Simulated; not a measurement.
System: Al₃Ni₅, space group Cmmm (No. 65).

Starting cell:
```xyz
8
Lattice="3.2933 -3.6919 0.0000 3.2933 3.6919 0.0000 0.0000 0.0000 3.7204" Properties=species:S:1:pos:R:3 pbc="T T T"
Al    3.2933    0.0000    0.0000
Al    3.2933   -2.0652    1.8602
Al    3.2933    2.0652    1.8602
Ni    0.0000    0.0000    0.0000
Ni    1.6467    1.8460    0.0000
Ni    1.6467   -1.8460    0.0000
Ni    1.8195    0.0000    1.8602
Ni    4.7672    0.0000    1.8602
```

How it was computed, with an electronic-structure code: all atoms of one element of a crystal moved along a line, all else fixed, by plane-wave density functional theory with PAW datasets, free energies less that of the undisturbed cell; scalar-relativistic. Level: PBEsol, no spin polarisation.

- wave cutoff: 420 eV
- k mesh: 8×8×10
- occupations: Gaussian
- smearing width: 0.15 eV
- k shift: (0, 0, 0) (mesh steps)
- start: relaxed
- moved element: Al
- direction: (0, 0, 1) (Cartesian unit vector)

Predict the energy change against displacement. The displacement takes the values −0.500, −0.250, 0.000, 0.125, 0.375 Å.

The energy rises on both sides of the starting structure, which is therefore the lowest of these points. The energy change is 3.55 eV/cell at displacement −0.500 Å and 1.92 eV/cell at 0.375 Å; the lowest computed point is at displacement 0.000 Å (0.00 eV/cell), and no other minimum shows.

```
displacement (Å)  energy change (eV/cell)
          -0.500                     3.55
          -0.250                     0.83
           0.000                     0.00
           0.125                     0.20
           0.375                     1.92
```

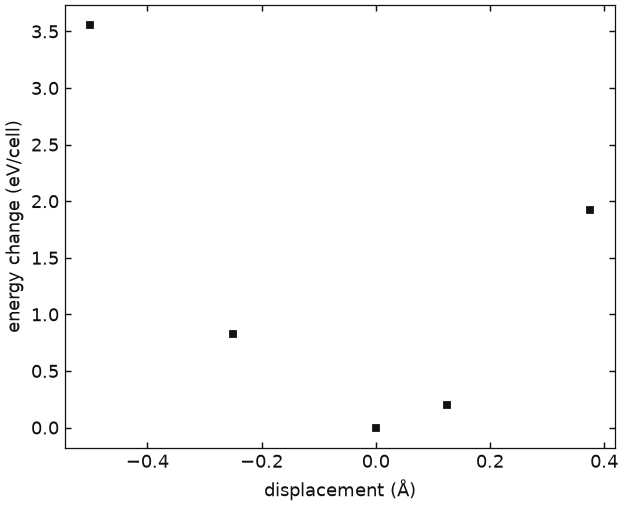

Note: no spin polarisation, a magnetic state may lie lower.

Cost: 5 of the runs behind this (PBEsol single point; inputs of 8 atoms) took 56 to 70 s of wall time each (median 62 s), on 2 threads of Intel Xeon at 2.5 GHz (Skylake/Cascade Lake). Launch command: `dft run input.yaml --threads 2 --pin off --max-ram 5120MiB --backend cpu --events-out ev --progress --plain --runs-dir out`. The hosts were shared with other jobs. The program was a development build.
